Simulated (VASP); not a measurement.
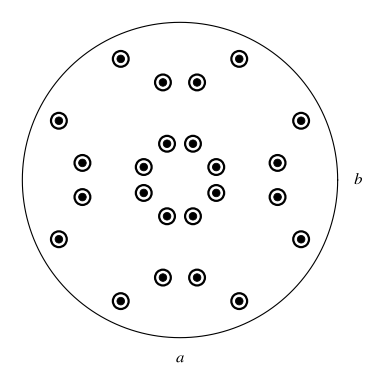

Stereographic projection: filled dots lie in the upper hemisphere, open rings in the lower. The c axis points at the viewer. The poles are all faces of one general form. Computed from the symmetry operations of a computed or model structure of composition TiOs.

Name the crystal class.

Answer. m-3m (Oh), order 48, cubic system: three fourfold axes, four threefold axes, six twofold axes, nine mirror planes, an inversion centre.

Can such a crystal be piezoelectric, pyroelectric or chiral?

Answer. It is centrosymmetric, so neither piezoelectric nor pyroelectric; it is not chiral.

The PBE single point behind this (2 atoms in its input) took 15 s of wall time on one MPI rank of Intel Xeon Platinum 8488C (Sapphire Rapids). Command: `mpirun -np 1 vasp_std > vasp.out`. The host was shared with other jobs.
